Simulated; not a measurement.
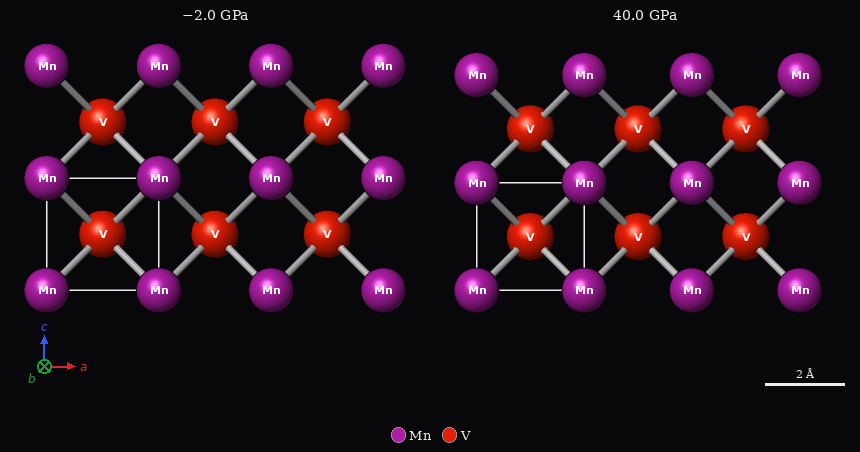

Crystalline MnV (set up in Pm-3m), relaxed (cell and atoms) at several target pressures. The picture shows the first and the last member. Style: ball-and-stick. Shown: the cell of the calculation, repeated 3 × 1 × 2 with one cell outlined, along the b axis.

Computed with an electronic-structure code: DFT PBEsol, scalar-relativistic, plane waves, PAW. Settings: plane-wave cutoff 420 eV; k-point mesh 14 × 14 × 14; occupations gaussian; smearing width 0.1 eV; no spin polarisation; cell and atoms relaxed; force threshold 0.008 eV/Å.

```json
{"pressure (GPa)": "−2.0", "volume (Å³/atom)": "11.506", "a (Å)": "2.844"}
{"pressure (GPa)": "0.0", "volume (Å³/atom)": "11.417", "a (Å)": "2.837"}
{"pressure (GPa)": "2.0", "volume (Å³/atom)": "?", "a (Å)": "?"}
{"pressure (GPa)": "5.0", "volume (Å³/atom)": "11.211", "a (Å)": "2.820"}
{"pressure (GPa)": "10.0", "volume (Å³/atom)": "11.024", "a (Å)": "2.804"}
{"pressure (GPa)": "20.0", "volume (Å³/atom)": "10.689", "a (Å)": "2.775"}
{"pressure (GPa)": "40.0", "volume (Å³/atom)": "10.144", "a (Å)": "2.727"}
```

Q: Estimate the missing row from the others, and compare with the calculation.

A: Murnaghan's form V = V₀(1 + B′P/B₀)^(−1/B′), with V₀ = 11.417 Å³ from the row at zero pressure, fits the other rows with B₀ = 266 GPa and B′ = 3.93 (largest miss 0.002 Å³). At 2.0 GPa it gives 11.417 × (1 + 3.93 × 2.0/266)^(−1/3.93) = 11.333 Å³ per atom. The calculation gives 11.333 Å³/atom (a = 2.830 Å). The estimate is right to the digits shown. From the first member to the last: Mn–Mn 2.844 → 2.727 Å, V–V 2.844 → 2.727 Å, Mn–V 2.463 → 2.362 Å.

The whole series:

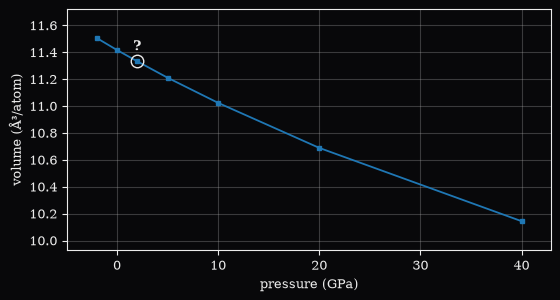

Cost: 7 of the runs behind this (inputs of 2 atoms) took 3.1 to 14 s of wall time each (median 10 s), on 1 to 4 threads of Arm Neoverse V1 (where recorded). Of these: PBEsol cell relaxation, 3.1 s on 4 threads. Some hosts were shared, so the times are rough. The program was a development build.
